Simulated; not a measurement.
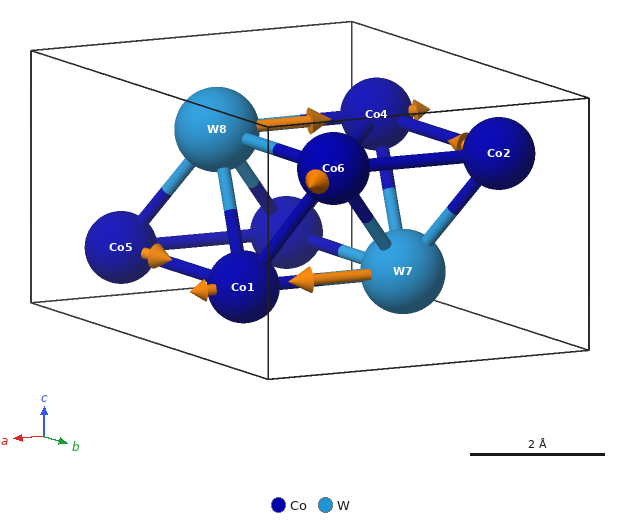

The lowest optical mode of a crystal of Co3W, space group P6₃/mmc (No. 194), at the zone centre. The orange arrows are the displacements of the atoms (eigenvector over the root of the mass), of arbitrary overall length and sign. The picture is a ball-and-stick view of the cell of the calculation, seen from a free direction.

The calculation used DFT LDA, scalar-relativistic, plane waves, PAW.

The input:
```yaml
crystal:
  lattice:
    - [5.0027360232, 0.0, 0.0]
    - [-2.5013680116, 4.3324964845, 0.0]
    - [0.0, 0.0, 4.0130015318]
  atoms:
    - { symbol: Co, position: [0.838477892, 0.6769557839, 0.25] }
    - { symbol: Co, position: [0.161522108, 0.838477892, 0.75] }
    - { symbol: Co, position: [0.3230442161, 0.161522108, 0.25] }
    - { symbol: Co, position: [0.161522108, 0.3230442161, 0.75] }
    - { symbol: Co, position: [0.838477892, 0.161522108, 0.25] }
    - { symbol: Co, position: [0.6769557839, 0.838477892, 0.75] }
    - { symbol: W, position: [0.3333333333, 0.6666666667, 0.25] }
    - { symbol: W, position: [0.6666666667, 0.3333333333, 0.75] }
basis:
  ecutwfc: 420
kpoints:
  mp_grid: { grid: [12, 12, 10] }
hamiltonian:
  xc: lda
scf:
  occupations: { method: fermi_dirac, width: 0.15 }
output:
  eigenvalues: true
phonons:
  method: dfpt
  eigenvectors: true
```

Run as
```bash
dft run input.yaml --threads 4 --pin off --max-ram 12288MiB --backend cpu --events-out ev --progress --plain --runs-dir out
```

The frequencies depend somewhat on the k-mesh and the smearing.

Q: Is the structure stable against all modes at this point?

A: Yes: this softest mode has a real frequency, and so have all others here. That speaks for this wave vector alone: the rest of the zone wasn't checked in this run. This is the E₂g mode (doubly degenerate; one member of the set is drawn) at 14.0 meV, the lowest optical level, Raman-active by symmetry. Atoms of one kind move against one another, with no net shift of any sublattice; the kinetic energy is shared as W 88 %, Co 12 %.

Limits of the set-up: an element that often carries a moment was run without spin polarisation.

Timing: the LDA phonon run behind this needed 4 min (wall time) on 4 threads of virtual AMD Turin (Zen 5), with a peak memory of 5.4 GiB. The host was shared, so the time is rough. The program was a development build.
